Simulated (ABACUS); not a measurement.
# Band-structure run, with input and output: AlRu

AlRu (Pm-3m, 2 atoms in the cell), computed with Kohn-Sham DFT of a periodic cell, PBE, PseudoDojo NC FR 0.4 PBE standard, no spin polarisation (ABACUS 3.10.1).

The structure derives from an entry of the Crystallography Open Database. It belongs to a series of runs on one base structure; here: bands on the converged density.

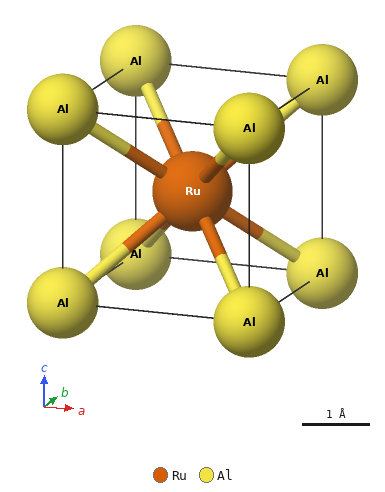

*The structure (ball-and-stick view of the cell of the calculation, seen slightly off an axis). An atom can appear more than once, as a periodic image.*

Near neighbours in the periodic cell (some may lie outside the picture): Ru has 8 Al at 2.59 Å; Al has 8 Ru at 2.59 Å.

Input:
```
INPUT_PARAMETERS
suffix              AlRu
calculation         nscf
basis_type          lcao
pseudo_dir          ./
orbital_dir         ./
symmetry            -1
dft_functional      pbe
ecutwfc             100.0
pseudo_rcut         7
nspin               1
nbands              20
ks_solver           genelpa
smearing_method     fd
smearing_sigma      0.00367493
scf_thr             1e-07
scf_nmax            100
mixing_type         broyden
mixing_beta         0.7
init_chg            file
out_band            1
```

File STRU:
```
ATOMIC_SPECIES
Ru 101.0700 Ru.upf
Al 26.9815 Al.upf

NUMERICAL_ORBITAL
Ru_confined-atom_7au_3s2p2d1f.orb
Al_confined-atom_8au_2s2p1d.orb

LATTICE_CONSTANT
1.8897261246

LATTICE_VECTORS
2.9916000000 0.0000000000 0.0000000000
0.0000000000 2.9916000000 0.0000000000
0.0000000000 0.0000000000 2.9916000000

ATOMIC_POSITIONS
Direct

Ru
0.0
1
0.5000000000 0.5000000000 0.5000000000 1 1 1

Al
0.0
1
0.0000000000 0.0000000000 0.0000000000 1 1 1
```

File KPT:
```
K_POINTS
8
Line
0.00000000 0.00000000 0.00000000 10 // G
0.00000000 0.50000000 0.00000000 10 // X
0.50000000 0.50000000 0.00000000 10 // M
0.00000000 0.00000000 0.00000000 10 // G
0.50000000 0.50000000 0.50000000 10 // R
0.00000000 0.50000000 0.00000000 1 // X
0.50000000 0.50000000 0.00000000 10 // M
0.50000000 0.50000000 0.50000000 1 // R
```

Command:
```bash
OMP_NUM_THREADS=1 mpirun -np 4 abacus > log
```

Log:
```
ABACUS v3.10.1

               Atomic-orbital Based Ab-initio Computation at UStc

 ------------------------------------------------------------------------------------

 READING GENERAL INFORMATION
                           global_out_dir = OUT.AlRu/
                           global_in_card = INPUT
                               pseudo_dir = ./
                              orbital_dir = ./
                                    DSIZE = 4
                                    GSIZE = 1

 READING UNITCELL INFORMATION
                                    ntype = 2
                  lattice constant (Bohr) = 1.88973
              lattice constant (Angstrom) = 1

 READING ATOM TYPE 1
                               atom label = Ru
                      L=0, number of zeta = 3
                      L=1, number of zeta = 2
                      L=2, number of zeta = 2
                      L=3, number of zeta = 1
             number of atom for this type = 1

 READING ATOM TYPE 2
                               atom label = Al
                      L=0, number of zeta = 2
                      L=1, number of zeta = 2
                      L=2, number of zeta = 1
             number of atom for this type = 1

                        TOTAL ATOM NUMBER = 2
DIRECT COORDINATES
    atom                   x                   y                   z     mag                  vx                  vy                  vz
taud_Ru1            0.5000000000        0.5000000000        0.5000000000  0.0000        0.0000000000        0.0000000000        0.0000000000
taud_Al1            0.0000000000        0.0000000000        0.0000000000  0.0000        0.0000000000        0.0000000000        0.0000000000

                          Volume (Bohr^3) = 180.679
                             Volume (A^3) = 26.7738

 Lattice vectors: (Cartesian coordinate: in unit of a_0)
              +2.9916                  +0                  +0
                   +0             +2.9916                  +0
                   +0                  +0             +2.9916
 Reciprocal vectors: (Cartesian coordinate: in unit of 2 pi/a_0)
            +0.334269                  -0                  +0
                   -0           +0.334269                  -0
                   +0                  -0           +0.334269
 The esolver type has been set to : ksdft_lcao

                PAO radial cut off (Bohr) = 7

 Read in pseudopotential file is Ru.upf
                     pseudopotential type = NC
          exchange-correlation functional = PBE
                 nonlocal core correction = 1
                        valence electrons = 16
                                     lmax = 2
                           number of zeta = 4
                     number of projectors = 6
                           L of projector = 0
                           L of projector = 0
                           L of projector = 1
                           L of projector = 1
                           L of projector = 2
                           L of projector = 2
                PAO radial cut off (Bohr) = 7

 Read in pseudopotential file is Al.upf
                     pseudopotential type = NC
          exchange-correlation functional = PBE
                 nonlocal core correction = 1
                        valence electrons = 3
                                     lmax = 2
                           number of zeta = 2
                     number of projectors = 6
                           L of projector = 0
                           L of projector = 0
                           L of projector = 1
                           L of projector = 1
                           L of projector = 2
                           L of projector = 2
     initial pseudo atomic orbital number = 14

 SETUP THE ELECTRONS NUMBER
            electron number of element Ru = 16
      total electron number of element Ru = 16
            electron number of element Al = 3
      total electron number of element Al = 3
            AUTOSET number of electrons:  = 19
                           occupied bands = 10
                                   NLOCAL = 39
                                   NBANDS = 20
                                   NBANDS = 20
                                   NLOCAL = 39

%%%%%%%%%%%%%%%%%%%%%%%%%%%%%%%%%%%%%%%%%%%%%%%%%%%%%%%%%%%%%%%%%%%%%%%%%%%%%%%%%%%%%%%%%%%%%%%%%%%%%%%%%%
 Warning: the number of valence electrons in pseudopotential > 8 for Ru: [Kr] 4d7 5s1
 Pseudopotentials with additional electrons can yield (more) accurate outcomes, but may be less efficient.
 If you're confident that your chosen pseudopotential is appropriate, you can safely ignore this warning.
%%%%%%%%%%%%%%%%%%%%%%%%%%%%%%%%%%%%%%%%%%%%%%%%%%%%%%%%%%%%%%%%%%%%%%%%%%%%%%%%%%%%%%%%%%%%%%%%%%%%%%%%%%

 SETUP THE PLANE WAVE BASIS
 energy cutoff for charge/potential (unit:Ry) = 400
            fft grid for charge/potential = [ 36, 36, 36 ]
                        fft grid division = [ 3, 3, 3 ]
        big fft grid for charge/potential = [ 12, 12, 12 ]
                                     nbxx = 432
                                     nrxx = 11664

 SETUP PLANE WAVES FOR CHARGE/POTENTIAL
                    number of plane waves = 24303
                         number of sticks = 1005

 PARALLEL PW FOR CHARGE/POTENTIAL
     PROC   COLUMNS(POT)             PW
        1            251           6075
        2            251           6075
        3            251           6075
        4            252           6078
 --------------- sum -------------------
        4           1005          24303
                            number of |g| = 267
                                  max |g| = 36.0907
                                  min |g| = 0.111736

----------- Double Check Mixing Parameters Begin ------------
mixing_type: broyden
mixing_beta: 0.7
mixing_gg0: 1
mixing_gg0_min: 0.1
mixing_ndim: 8
----------- Double Check Mixing Parameters End ------------

 SETUP K-POINTS
                                    nspin = 1
                                   nkstot = 62
K-POINTS DIRECT COORDINATES
 KPOINTS    DIRECT_X    DIRECT_Y    DIRECT_Z  WEIGHT
       1  0.00000000  0.00000000  0.00000000  1.0000
       2  0.00000000  0.05000000  0.00000000  1.0000
       3  0.00000000  0.10000000  0.00000000  1.0000
       4  0.00000000  0.15000000  0.00000000  1.0000
       5  0.00000000  0.20000000  0.00000000  1.0000
       6  0.00000000  0.25000000  0.00000000  1.0000
       7  0.00000000  0.30000000  0.00000000  1.0000
       8  0.00000000  0.35000000  0.00000000  1.0000
       9  0.00000000  0.40000000  0.00000000  1.0000
      10  0.00000000  0.45000000  0.00000000  1.0000
      11  0.00000000  0.50000000  0.00000000  1.0000
      12  0.05000000  0.50000000  0.00000000  1.0000
      13  0.10000000  0.50000000  0.00000000  1.0000
      14  0.15000000  0.50000000  0.00000000  1.0000
      15  0.20000000  0.50000000  0.00000000  1.0000
      16  0.25000000  0.50000000  0.00000000  1.0000
      17  0.30000000  0.50000000  0.00000000  1.0000
      18  0.35000000  0.50000000  0.00000000  1.0000
      19  0.40000000  0.50000000  0.00000000  1.0000
      20  0.45000000  0.50000000  0.00000000  1.0000
      21  0.50000000  0.50000000  0.00000000  1.0000
      22  0.45000000  0.45000000  0.00000000  1.0000
      23  0.40000000  0.40000000  0.00000000  1.0000
      24  0.35000000  0.35000000  0.00000000  1.0000
      25  0.30000000  0.30000000  0.00000000  1.0000
      26  0.25000000  0.25000000  0.00000000  1.0000
      27  0.20000000  0.20000000  0.00000000  1.0000
      28  0.15000000  0.15000000  0.00000000  1.0000
      29  0.10000000  0.10000000  0.00000000  1.0000
      30  0.05000000  0.05000000  0.00000000  1.0000
[... 32 further k points ...]

           k-point number in this process = 62
       minimum distributed K point number = 62

[... K-POINTS CARTESIAN COORDINATES: 62 rows ...]

[... K-POINTS DIRECT COORDINATES: 62 rows ...]

 SETUP PLANE WAVES FOR WAVE FUNCTIONS
     energy cutoff for wavefunc (unit:Ry) = 100
              fft grid for wave functions = [ 36, 36, 36 ]
                    number of plane waves = 3959
                         number of sticks = 301

 PARALLEL PW FOR WAVE FUNCTIONS
     PROC   COLUMNS(POT)             PW
        1             76            990
        2             76            990
        3             74            990
        4             75            989
 --------------- sum -------------------
        4            301           3959

 SET NONLOCAL PSEUDOPOTENTIAL PROJECTORS
 SET NONLOCAL PSEUDOPOTENTIAL PROJECTORS
 max number of nonlocal projetors among all species is 6

 -------------------------------------------
 NONSELF-CONSISTENT
 -------------------------------------------

 SETUP SEARCHING RADIUS FOR PROGRAM TO SEARCH ADJACENT ATOMS
                  longest orb rcut (Bohr) = 8
   longest nonlocal projector rcut (Bohr) = 1.78
                     search radius (Bohr) = 19.6
              searching radius is (Bohr)) = 19.6
         searching radius unit is (Bohr)) = 1.89
                         PeriodicBoundary = 1
                        Radius(unit:lat0) = 10.4
                                   glayer = [ 5, 5, 5 ]
                             glayer_minus = [ 4, 4, 4 ]

Find the coordinate range of the input atom(unit:lat0).
                                  min_tau = [ -12, -12, -12 ]
                                  max_tau = [ 13.5, 13.5, 13.5 ]
                                BoxNumber = [ 9, 9, 9 ]

 SETUP EXTENDED REAL SPACE GRID FOR GRID INTEGRATION
                          real space grid = [ 36, 36, 36 ]
                 big cell numbers in grid = [ 12, 12, 12 ]
             meshcell numbers in big cell = [ 3, 3, 3 ]
                        extended fft grid = [ 17, 17, 17 ]
                dimension of extened grid = [ 47, 47, 47 ]
                            UnitCellTotal = 125
              Atom number in sub-FFT-grid = 2
    Local orbitals number in sub-FFT-grid = 39
                                ParaV.nnr = 48848
                                 init_chg = file
 try to read charge from file
 Read in the charge density: OUT.AlRu//AlRu-CHARGE-DENSITY.restart

 LCAO ALGORITHM --------------- ION=   1  ELEC=   1--------------------------------
[... levels at 62 k points of this process ...]

 Density error is 0.00000000000
----------------------------------------------------------
     Energy           Rydberg                 eV
----------------------------------------------------------
 E_KohnSham     -206.8187633011      -2813.9136342083
 E_KS(sigma->0) -206.8186425202      -2813.9119908999
 E_Harris       -206.8187633011      -2813.9136342083
 E_band         -8.6030088047        -117.0499396878
 E_one_elec     -69.2361953734       -942.0067649200
 E_Hartree      45.5538386080        619.7917708409
 E_xc           -36.5193217414       -496.8708627779
 E_Ewald        -146.6168432325      -1994.8244907344
 E_entropy(-TS) -0.0002415618        -0.0032866169
 E_descf        0.0000000000         0.0000000000
 E_exx          0.0000000000         0.0000000000
 E_Fermi        1.2496042511         17.0017380597
----------------------------------------------------------

 charge density convergence is achieved
 final etot is -2813.9136342 eV
 EFERMI = 17.001738060 eV

 STATE ENERGY(eV) AND OCCUPATIONS    NSPIN == 1
 1/62 kpoint (Cartesian) = 0.0000 0.0000 0.0000 (749 pws)
       1       -55.5267      0.0322581
       2       -25.5631      0.0322581
       3       -25.5631      0.0322581
       4       -25.5631      0.0322581
       5        6.54673      0.0322581
       6        12.6835      0.0322581
       7        12.6835      0.0322581
       8        16.4324      0.0322577
       9        16.4324      0.0322577
      10        16.4324      0.0322577
      11        22.3058    2.74248e-48
      12        22.3058    2.74248e-48
      13        22.3058    2.74248e-48
      14        27.2154        0.00000
      15        27.2154        0.00000
      16        31.4695        0.00000
      17        37.7140        0.00000
      18        37.7140        0.00000
      19        37.7140        0.00000
      20        37.9103        0.00000

 2/62 kpoint (Cartesian) = 0.0000 0.016713 0.0000 (757 pws)
       1       -55.5263      0.0322581
       2       -25.5683      0.0322581
       3       -25.5627      0.0322581
       4       -25.5627      0.0322581
       5        6.59450      0.0322581
       6        12.6996      0.0322581
       7        12.7009      0.0322581
       8        16.3705      0.0322580
       9        16.3705      0.0322580
      10        16.4389      0.0322576
      11        22.0549    4.14351e-46
      12        22.4049    3.77744e-49
      13        22.4049    3.77744e-49
      14        27.1077        0.00000
      15        27.4223        0.00000
      16        31.6166        0.00000
      17        36.8595        0.00000
      18        36.8595        0.00000
      19        37.7468        0.00000
      20        37.8112        0.00000

 3/62 kpoint (Cartesian) = 0.0000 0.033427 0.0000 (759 pws)
       1       -55.5252      0.0322581
       2       -25.5833      0.0322581
       3       -25.5614      0.0322581
       4       -25.5614      0.0322581
       5        6.73701      0.0322581
       6        12.7420      0.0322581
       7        12.7522      0.0322581
       8        16.2001      0.0322581
       9        16.2001      0.0322581
      10        16.4580      0.0322575
      11        21.4402    9.04800e-41
      12        22.6870    1.33917e-51
      13        22.6870    1.33917e-51
      14        26.8056    2.25600e-87
      15        27.8901        0.00000
      16        32.0782        0.00000
      17        35.8495        0.00000
      18        35.8495        0.00000
      19        37.5381        0.00000
      20        37.8317        0.00000

 4/62 kpoint (Cartesian) = 0.0000 0.050140 0.0000 (763 pws)
       1       -55.5235      0.0322581
       2       -25.6066      0.0322581
       3       -25.5595      0.0322581
       4       -25.5595      0.0322581
       5        6.97136      0.0322581
       6        12.7910      0.0322581
       7        12.8337      0.0322581
       8        15.9570      0.0322581
       9        15.9570      0.0322581
      10        16.4882      0.0322569
      11        20.6882    3.08107e-34
      12        23.1161    2.51127e-55
      13        23.1161    2.51127e-55
      14        26.3623    1.60039e-83
      15        28.3802        0.00000
      16        32.8759        0.00000
      17        34.8168        0.00000
      18        34.8168        0.00000
      19        37.1480        0.00000
      20        37.9390        0.00000

 5/62 kpoint (Cartesian) = 0.0000 0.066854 0.0000 (763 pws)
       1       -55.5213      0.0322581
       2       -25.6360      0.0322581
       3       -25.5570      0.0322581
       4       -25.5570      0.0322581
       5        7.29251      0.0322581
       6        12.8110      0.0322581
       7        12.9395      0.0322581
       8        15.6809      0.0322581
       9        15.6809      0.0322581
      10        16.5270      0.0322556
      11        19.9554    7.13152e-28
      12        23.6528    5.47189e-60
      13        23.6528    5.47189e-60
      14        25.8415    5.33851e-79
      15        28.7799        0.00000
      16        33.7927        0.00000
      17        33.7927        0.00000
      18        33.9667        0.00000
      19        36.7039        0.00000
      20        38.0418        0.00000

 6/62 kpoint (Cartesian) = 0.0000 0.083567 0.0000 (759 pws)
       1       -55.5188      0.0322581
       2       -25.6684      0.0322581
       3       -25.5543      0.0322581
       4       -25.5543      0.0322581
       5        7.69367      0.0322581
       6        12.7532      0.0322581
       7        13.0612      0.0322581
       8        15.4050      0.0322581
       9        15.4050      0.0322581
      10        16.5711      0.0322522
      11        19.3410    1.54933e-22
      12        24.2645    2.66296e-65
      13        24.2645    2.66296e-65
      14        25.3026    2.56054e-74
      15        29.0796        0.00000
      16        32.7946        0.00000
      17        32.7946        0.00000
      18        35.1969        0.00000
      19        36.2584        0.00000
      20        37.9022        0.00000

[... levels at 56 further k points ...]

 --------------------------------------------
 !FINAL_ETOT_IS -2813.913634208327 eV
 --------------------------------------------

 Output bands in file: OUT.AlRu/BANDS_1.dat
```

Standard output:
```
ABACUS v3.10.1

               Atomic-orbital Based Ab-initio Computation at UStc

%%%%%%%%%%%%%%%%%%%%%%%%%%%%%%%%%%%%%%%%%%%%%%%%%%%%%%%%%%%%%%%%%%%%%%%%%%%%%%%%%%%%%%%%%%%%%%%%%%%%%%%%%
 Warning: the number of valence electrons in pseudopotential > 8 for Ru: [Kr] 4d7 5s1
 Pseudopotentials with additional electrons can yield (more) accurate outcomes, but may be less efficient.
 If you're confident that your chosen pseudopotential is appropriate, you can safely ignore this warning.
%%%%%%%%%%%%%%%%%%%%%%%%%%%%%%%%%%%%%%%%%%%%%%%%%%%%%%%%%%%%%%%%%%%%%%%%%%%%%%%%%%%%%%%%%%%%%%%%%%%%%%%%%

 UNIFORM GRID DIM        : 36 * 36 * 36
 UNIFORM GRID DIM(BIG)   : 12 * 12 * 12
 ---------------------------------------------------------
 ---------------------------------------------------------
 SPIN    KPOINTS         PROCESSORS  THREADS     NBASE
 1       62              4           4           39
 ---------------------------------------------------------
 Use Systematically Improvable Atomic bases
 ---------------------------------------------------------
 ELEMENT ORBITALS        NBASE       NATOM       XC
 Ru      3s2p2d1f-7au    26          1
 Al      2s2p1d-8au      13          1
 ---------------------------------------------------------
 Initial plane wave basis and FFT box
 ---------------------------------------------------------
 -------------------------------------------
 NONSELF-CONSISTENT :
 -------------------------------------------
 START CHARGE      : file
 ITER       ETOT/eV          EDIFF/eV         DRHO     TIME/s
 GE1     -2.81391363e+03   0.00000000e+00   0.0000e+00   0.36
```

Summary:

```csv
quantity,value
outcome,converged
space group (tolerance 0.01 Å),Pm-3m (221)
electrons treated,19
hardware,"4 threads of AMD EPYC (Zen 3), 32 GiB of memory available, shared host"
wall time,2 s (CPU time 3.9 s)
peak memory,0.44 GiB
```

Remarks:

Points of doubt noted for this run: home made orbitals.
